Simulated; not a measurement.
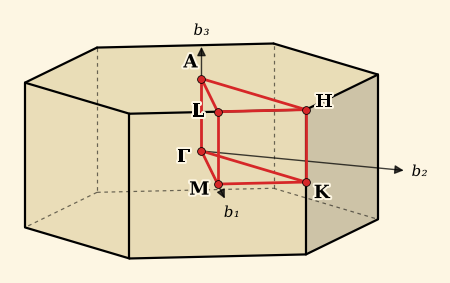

For V, the end point of a relaxation at fixed volume with DFT PBE, spin-orbit coupling, plane waves, PAW; the starting structure was generated, so it need not be a known form of this composition: the figure shows the first Brillouin zone with its special points and a band path. The drawing is computed from the coordinates (standard cell, symmetry found to 0.002 Å).

Labels and path follow the convention of Hinuma et al. (2017), as computed by seekpath; the arrows show the directions of the reciprocal primitive vectors b₁, b₂, b₃.

Q: What lattice type do the shape and the labels point to?

A: A primitive hexagonal lattice (hP; extended symbol hP2). The zone is a hexagonal prism in its combinatorial type: 8 faces (6 with 4 edges, 2 with 6 edges), 18 edges, 12 vertices.

Q: In which order does the conventional band path visit the special points?

A: Γ–M–K–Γ–A–L–H–A | L–M | H–K

Cost: the PBE fixed-volume relaxation with spin-orbit coupling behind this (2 atoms in its input) took 76 s (wall time) on 4 threads (processor not recorded). The program was a development build.
